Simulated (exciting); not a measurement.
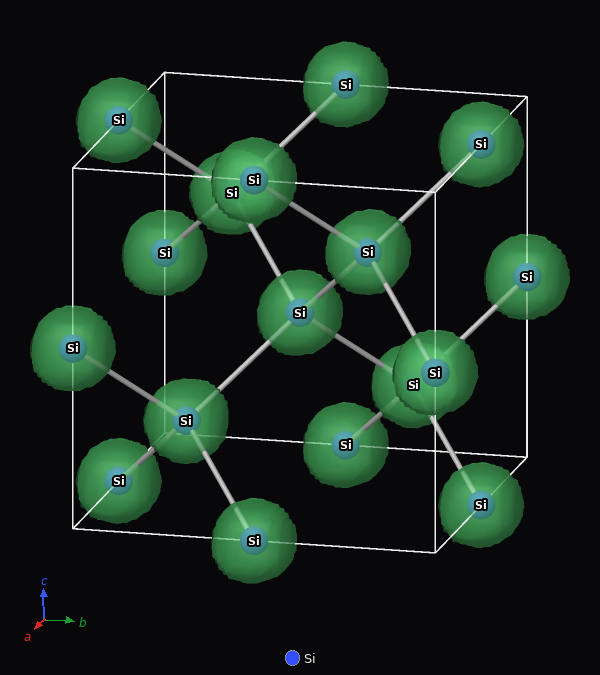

*Si. Isosurface of the total electron density at 0.8 e/Å³ (green), seen slightly off an axis. Sticks mark near contacts.*

Space group Fd-3m; a cell that goes back to a database of computed crystals (as listed there, or changed since), not necessarily the ambient phase.

Computed with Kohn-Sham DFT of a periodic cell, SOGGA exchange with PBE correlation, all-electron LAPW+lo, shipped species files in exciting sodium.

How is the density connected at this value?

Answer. At this value the density breaks into separate islands. It bridges none of the near contacts. It is pinched off along the sampled Si–Si (2.36 Å) contacts. On the grid the lowest density along these lines, outside the cores, is 0.56 e/Å³ (Si–Si, 2.36 Å).

Does the calculation give a band gap?

Answer. It is gapped, with a Kohn–Sham gap of 0.46 eV on the k-point mesh, an upper bound to the gap of this method.

Cost: the exciting run behind this (2 atoms in its input) took 32 s of wall time on one thread of AMD EPYC 7R43 (Zen 3). The host was shared with other jobs.
